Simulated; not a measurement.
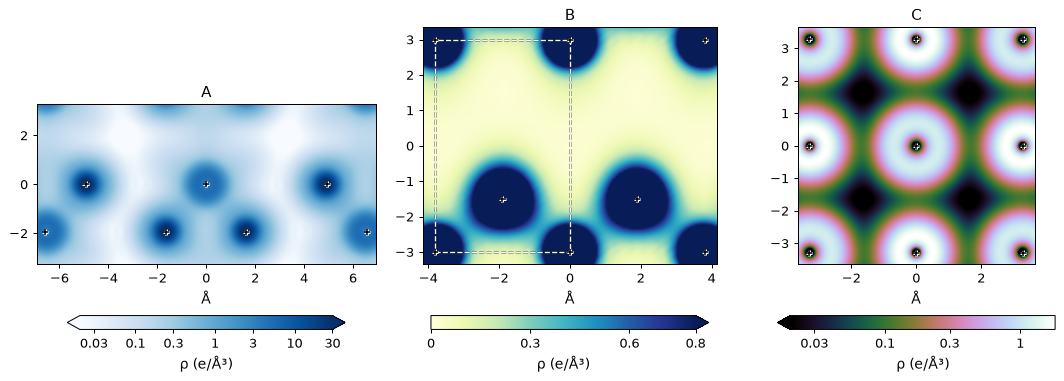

The valence electron density of 3 systems, each on a plane through atoms (crosses mark nuclei in the plane).

All numbers below come from DFT, PBE, plane waves, PAW.

System 1: CsCl, the (100) plane of the conventional cell. Space group Fm-3m; a structure from a database of computed crystals, not necessarily the ambient phase; started from the database structure prototype, which need not be the ambient phase; changed on purpose from its base cell (hydrostatic strain -5.9%); computed pressure about 5 GPa in this cell.

System 2: WSe2, the (110) plane of the conventional cell. Space group P6₃/mmc; a structure from a database of computed crystals, not necessarily the ambient phase; started from the database structure prototype, which need not be the ambient phase; changed on purpose from its base cell (biaxial xy strain +2.1%).

```
W Se
1.0
     3.36797    0.00000    0.00000
    -1.68399    2.91675    0.00000
     0.00000    0.00000   13.14853
W Se
2 4
Direct
  0.66667 0.33333 0.75000
  0.33333 0.66667 0.25000
  0.33333 0.66667 0.87493
  0.66667 0.33333 0.37493
  0.33333 0.66667 0.62507
  0.66667 0.33333 0.12507
```

System 3: ZnSe, the (010) plane of the conventional cell. Space group I-4m2; started from the measured structure prototype, which need not be the ambient phase; changed on purpose from its base cell (epitaxial xy strain -5.0%); computed pressure about 5 GPa in this cell.

```xyz
4
Lattice="2.6902 2.6902 0.0000 -2.6902 2.6902 0.0000 0.0000 0.0000 5.9873" Properties=species:S:1:pos:R:3 pbc="T T T"
Zn    0.0000    0.0000    0.0000
Zn    0.0000    2.6902    2.9936
Se    1.3451    1.3451    1.4968
Se   -1.3451    1.3451    4.4905
```

**Match each panel to its system.**

Panel A is system 2, WSe2: the plane holds W and Se. W–Se (2.55 Å): ρ at the midpoint is about 0.54 e/Å³. Panel B is system 3, ZnSe: the plane holds Zn and Se. Zn–Se (2.42 Å): ρ is about 0.49 e/Å³ halfway. Panel C is system 1, CsCl: the plane holds Cs and Cl. Cs–Cl (3.30 Å): ρ at the midpoint is about 0.11 e/Å³.

Timing: 3 timed runs behind this (PBE single point; inputs of 2 to 6 atoms) needed 1.1 to 4.4 s of wall time each, on 4 threads of Arm Neoverse V2 or Intel Xeon Platinum 8259CL (Skylake/Cascade Lake). Launch command: `dft run input.yaml --threads 4 --pin off --max-ram 5529MiB --backend cpu --events-out ev --progress --plain --runs-dir out`. The hosts were shared, and the program was a development build.
